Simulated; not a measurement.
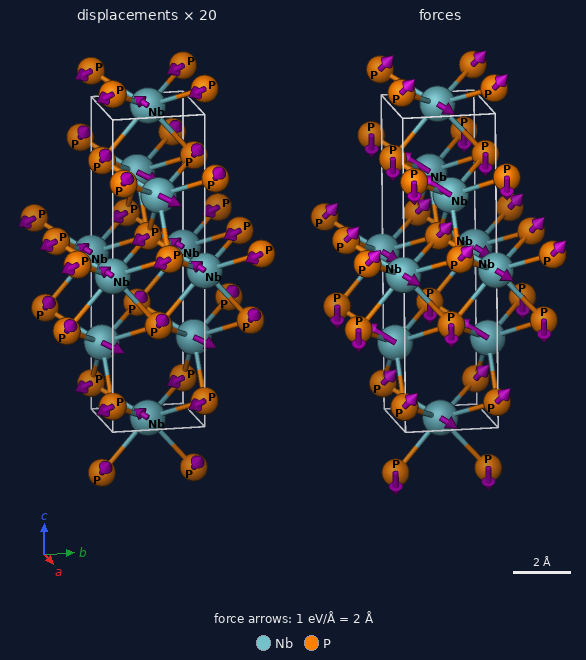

Left: solid NbP (built on the NbP-type type), with purple arrows for the displacements applied to it (without the part that the change of the cell carries along). Right: the displaced structure with the computed forces. Besides, the cell is strained by +2.1 % roughly along [3 −3 1], +1.1 % roughly along [3 2 −1], −0.2 % along [1 3 1] (volume +3.0 %). Style: ball-and-stick. Shown: the conventional cell (2 times the calculation's cell), slightly off an axis. Lengths and directions refer to the drawn axes.

These are results of an electronic-structure code, DFT PBE, scalar-relativistic, plane waves, PAW, not measurements. Settings: plane-wave cutoff 420 eV; k-point mesh 14 × 14 × 14; occupations gaussian; smearing width 0.05 eV; no spin polarisation.

Describe the distortion and the response.

Atoms are displaced by up to 0.05 Å (root mean square over those that move 0.04 Å) relative to the cell. No relaxation follows. Some distances before and after: Nb–P 2.546 → 2.510 to 2.659 Å. The space group (tolerance 0.01 Å) goes from I4_1md (No. 109) to P1 (No. 1). It costs 23.8 meV per atom. Pressure: 0.0 GPa before, −5.0 GPa after. The principal stresses (compression positive) are −0.5 GPa along [0 3 1], −5.0 GPa in a general direction near [2 1 0], −9.5 GPa roughly along [3 −3 1]. The largest force is 0.68 eV/Å, on a Nb atom. The forces mostly point back along the displacements (cosine −0.93).

Wall times with 4 atoms in the input: PBE cell relaxation, 47 s; PBE single point, 49 s. They ran on 4 threads of Arm Neoverse V1. Launch command: `dft run input.yaml --threads 4 --pin off --max-ram 7168MiB --backend cpu --events-out ev --progress --plain --runs-dir out`. The times give a sense of scale, and aren't a controlled comparison. The hosts were shared, and the program was a development build.
